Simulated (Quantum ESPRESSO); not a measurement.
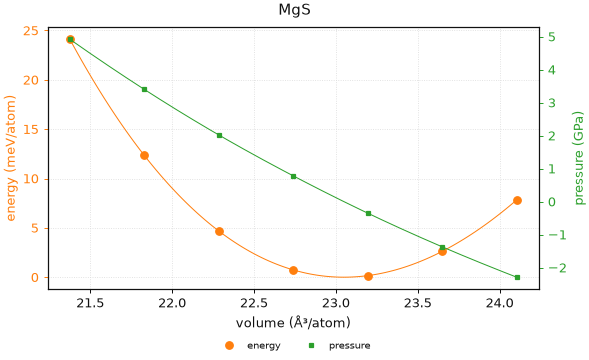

The figure shows the energy and pressure against volume for MgS, space group F-43m (No. 216).

Cell as given: a = 4.007 Å, b = 4.007 Å, c = 4.007 Å, α = 60.00°, β = 60.00°, γ = 60.00°; 2 atoms.

How it was computed, with Quantum ESPRESSO 7.5: plane-wave DFT, no spin polarisation; energies at scaled volumes of the given cell, shape and fractions fixed, counted from the fit's minimum, third-order Birch-Murnaghan fit. Level: PBE.

- k mesh: 8×8×8
- occupations: Fermi–Dirac
- smearing width: 0.05 eV
- potentials: SSSP 1.3 efficiency PBE
- wave cutoff: 748.3 eV
- density cutoff: 5987 eV

Give the values behind the plot as a table.

| volume (Å³/atom) | energy (meV/atom) | pressure (GPa) |
| --- | --- | --- |
| 21.38 | 24.11 | 4.92 |
| 21.83 | 12.34 | 3.40 |
| 22.29 | 4.68 | 2.02 |
| 22.74 | 0.74 | 0.78 |
| 23.20 | 0.16 | −0.35 |
| 23.65 | 2.62 | −1.37 |
| 24.10 | 7.84 | −2.29 |

A run of the PBE equation of state behind this (2 atoms in its input) needed 83 s of wall time on one thread of Intel Xeon 6975P-C (Granite Rapids). The command was `OMP_NUM_THREADS=1 pw.x -in pw.in > pw.out`. The host was shared, so the time is rough.
